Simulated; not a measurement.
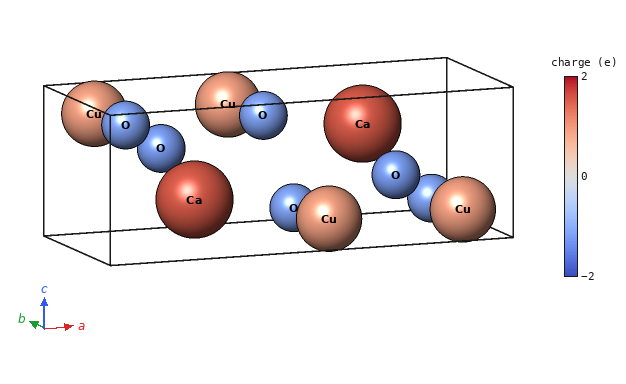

Crystal structure, spheres-only style, seen slightly off an axis. The parallelepiped is the simulation cell. The atoms of this CaCu₂O₃ cell are coloured by their Bader charge.

Electronic-structure method: DFT, PAW plane waves, PBE+U. Parameters: 420 eV cutoff, a 2×5×5 sampling of the Brillouin zone, Fermi-Dirac smearing of 0.15 eV, U_eff = 4.72 eV on Cu d, collinear spins. The pressure of the cell is 12 GPa.

Question: Who donates electrons here and who accepts them?

Answer: Most positive: Ca; most negative: O. Charges: about Ca +1.5 e; Cu +0.9 e; O -1.1 e.

About the cell: it is a structure as deposited in the Crystallography Open Database, scaled to 96.7 % of the listed volume, and it is unrelaxed. It was the input of a calculation with the program.

At this level of theory the cell isn't at rest (compressed, at 12 GPa), so its distances can differ from those at equilibrium, the more so the softer the solid.

Cost: the run behind this (12 atoms in its input) took 65 s of wall time on 2 threads (processor not recorded). The program was a development build.
